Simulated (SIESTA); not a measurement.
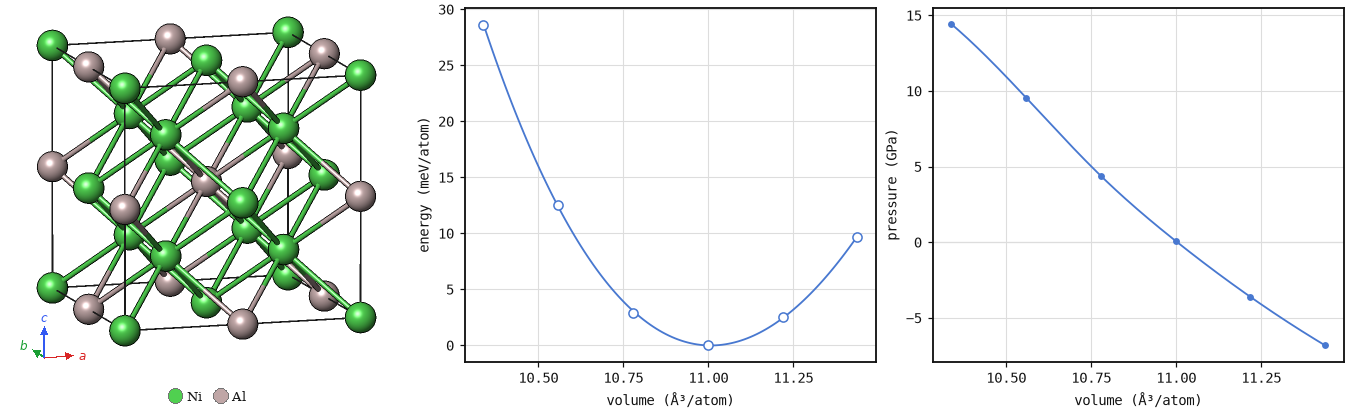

The figure shows the energy and pressure against volume for AlNi₃, space group Fm-3m (No. 225). The conventional cell is drawn beside the plot.

Structure:
```cif
data_structure
_symmetry_space_group_name_H-M 'P 1'
_symmetry_Int_Tables_number 1
_cell_length_a 3.9625
_cell_length_b 3.9625
_cell_length_c 3.9625
_cell_angle_alpha 60.000
_cell_angle_beta 60.000
_cell_angle_gamma 60.000
_cell_volume 43.99
loop_
_atom_site_label
_atom_site_type_symbol
_atom_site_fract_x
_atom_site_fract_y
_atom_site_fract_z
_atom_site_occupancy
Ni1 Ni 0.75000 0.75000 0.75000 1
Ni2 Ni 0.00000 0.00000 0.00000 1
Ni3 Ni 0.25000 0.25000 0.25000 1
Al1 Al 0.50000 0.50000 0.50000 1
```

Calculation (SIESTA 5.4.2): DFT in numerical atomic orbitals with pseudopotentials, collinear spins; energies at scaled volumes of the given cell, shape and fractions fixed, counted from the fit's minimum, third-order Birch-Murnaghan fit. Level: PBEsol, collinear spin.

```tsv
setting	value
k mesh	8×8×8
occupations	Fermi–Dirac
smearing width	0.05 eV
potentials	PseudoDojo 0.4 standard, converted to PSML, two zetas on semicore shells
program settings	basis DZP, mesh cutoff 800 Ry
```

Give the fitted equation-of-state parameters.

A third-order Birch–Murnaghan fit gives V0 = 11.01 Å³/atom, B0 = 200 GPa and B′ = 5.0.

How does the pressure vary with volume?

It falls from 14.43 GPa at volume 10.34 Å³/atom to −6.82 GPa at 11.44 Å³/atom, and changes sign near 11.00 Å³/atom.

Caveats: mulliken charges of long orbitals; short basis over semicore shells.

The PBEsol equation of state behind this (4 atoms in its input) needed 31 min (wall time) on one thread of Intel Xeon 6975P-C (Granite Rapids). The host was shared, so the time is rough.
